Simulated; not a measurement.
Cs15Br17 (cell with a defect)

Input file:

```
crystal:
  lattice:
    - [8.7730026087, 8.7730026087, 0.0]
    - [8.7730026087, 0.0, -8.7730026087]
    - [0.0, 8.7730026087, -8.7730026087]
  atoms:
    - { symbol: Br, position: [0.25, 0.25, 0.75] }
    - { symbol: Cs, position: [0.25, 0.25, 0.25] }
    - { symbol: Cs, position: [0.25, 0.75, 0.75] }
    - { symbol: Cs, position: [0.25, 0.75, 0.25] }
    - { symbol: Cs, position: [0.5, 0.5, 0.0] }
    - { symbol: Cs, position: [0.75, 0.25, 0.75] }
    - { symbol: Cs, position: [0.5, 0.5, 0.5] }
    - { symbol: Cs, position: [0.75, 0.25, 0.25] }
    - { symbol: Cs, position: [0.5, 0.0, 0.0] }
    - { symbol: Cs, position: [0.75, 0.75, 0.75] }
    - { symbol: Cs, position: [0.5, 0.0, 0.5] }
    - { symbol: Cs, position: [0.75, 0.75, 0.25] }
    - { symbol: Cs, position: [0.0, 0.5, 0.0] }
    - { symbol: Cs, position: [0.0, 0.5, 0.5] }
    - { symbol: Cs, position: [0.0, 0.0, 0.0] }
    - { symbol: Cs, position: [0.0, 0.0, 0.5] }
    - { symbol: Br, position: [0.375, 0.875, 0.875] }
    - { symbol: Br, position: [0.375, 0.875, 0.375] }
    - { symbol: Br, position: [0.375, 0.375, 0.875] }
    - { symbol: Br, position: [0.375, 0.375, 0.375] }
    - { symbol: Br, position: [0.625, 0.125, 0.125] }
    - { symbol: Br, position: [0.875, 0.875, 0.875] }
    - { symbol: Br, position: [0.625, 0.125, 0.625] }
    - { symbol: Br, position: [0.875, 0.875, 0.375] }
    - { symbol: Br, position: [0.625, 0.625, 0.125] }
    - { symbol: Br, position: [0.875, 0.375, 0.875] }
    - { symbol: Br, position: [0.625, 0.625, 0.625] }
    - { symbol: Br, position: [0.875, 0.375, 0.375] }
    - { symbol: Br, position: [0.125, 0.125, 0.125] }
    - { symbol: Br, position: [0.125, 0.125, 0.625] }
    - { symbol: Br, position: [0.125, 0.625, 0.125] }
    - { symbol: Br, position: [0.125, 0.625, 0.625] }
  host:
    lattice:
      - [4.3865013044, 0.0, 0.0]
      - [0.0, 4.3865013044, 0.0]
      - [0.0, 0.0, 4.3865013044]
    atoms:
      - { symbol: Cs, position: [0.0, 0.0, 0.0] }
      - { symbol: Br, position: [0.5, 0.5, 0.5] }
basis:
  ecutwfc: 420
  xc_grid: 2
kpoints:
  mp_grid: { grid: [2, 2, 2], shift: [0.0, 0.0, 0.0] }
hamiltonian:
  xc: pbe
scf:
  occupations: { method: gaussian, width: 0.01 }
output:
  forces: true
  stress: false
  eigenvalues: true
  charged_corrections:
    defect_position: [0.25, 0.25, 0.75]
    epsilon: [[9.5484, 0.0, 0.0], [0.0, 9.5484, 0.0], [0.0, 0.0, 9.5484]]
  write_density: true
  write_potential: true
  elf: true
  volumetric_format: npy
relax:
  adjacent_minimum: "off"
  f_tol: 0.025
  max_steps: 45
```

Command:

```sh
dft run input.yaml --threads 4 --pin off --max-ram 6144MiB --backend cpu --events-out ev --progress --plain --runs-dir out
```

The fields are those of the relaxed geometry.

These are results of DFT PBE, scalar-relativistic, plane waves, PAW, not measurements.

> What can the converged valence pseudo-density and electron localisation function tell about the bonding?

Cs–Br (3.66 Å): ρ at the midpoint is about 0.07 e/Å³; the ELF is about 0.05 at the midpoint (no localised pair shows between them).
Cs–Br (3.76 Å): ρ at the midpoint is about 0.06 e/Å³; the ELF is about 0.05 at the midpoint (no shared electron pair shows on this line).
Cs–Br (3.80 Å): ρ at the midpoint is about 0.05 e/Å³; the ELF is about 0.05 at the midpoint (no shared electron pair shows on this line).
Cs–Br (4.01 Å): ρ is about 0.04 e/Å³ halfway; the ELF is about 0.05 at the midpoint: no localised pair shows between them.

> Does the calculation give a band gap?

It has no gap at the Fermi level at this level of theory.

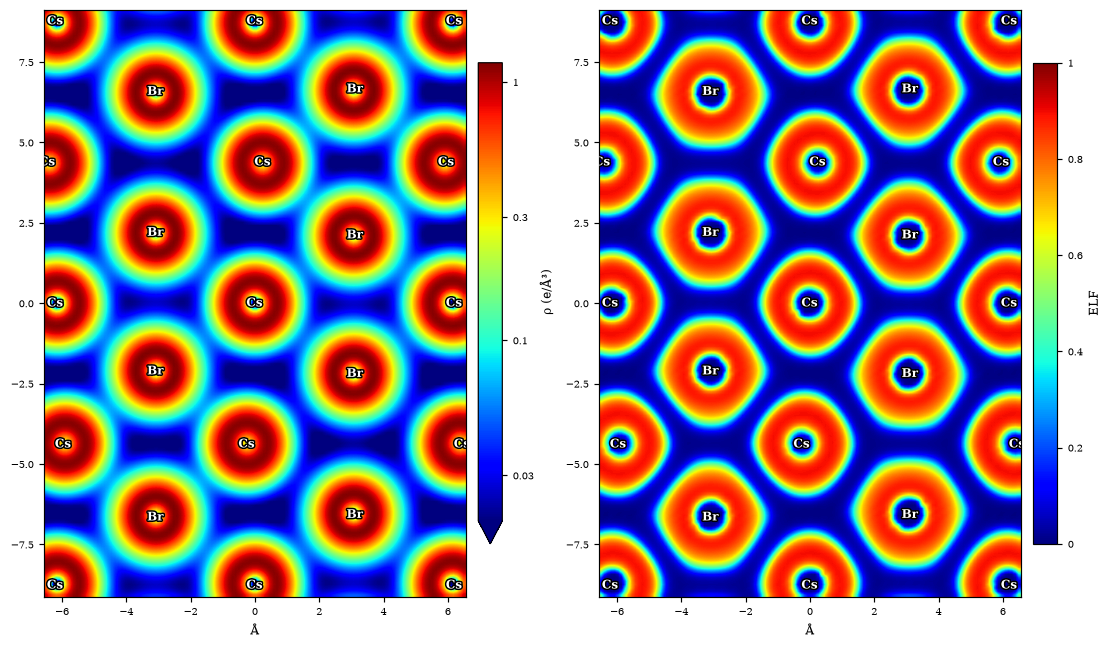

Computed valence pseudo-density and electron localisation function on the (011̄) plane of the calculation cell, in this order. 

Time and hardware: the PBE relaxation behind this (32 atoms in its input) took 72 s (wall time) on 4 threads of Arm Neoverse V2, with a peak memory of 3.6 GiB. The machine was shared, and the program was a development build.
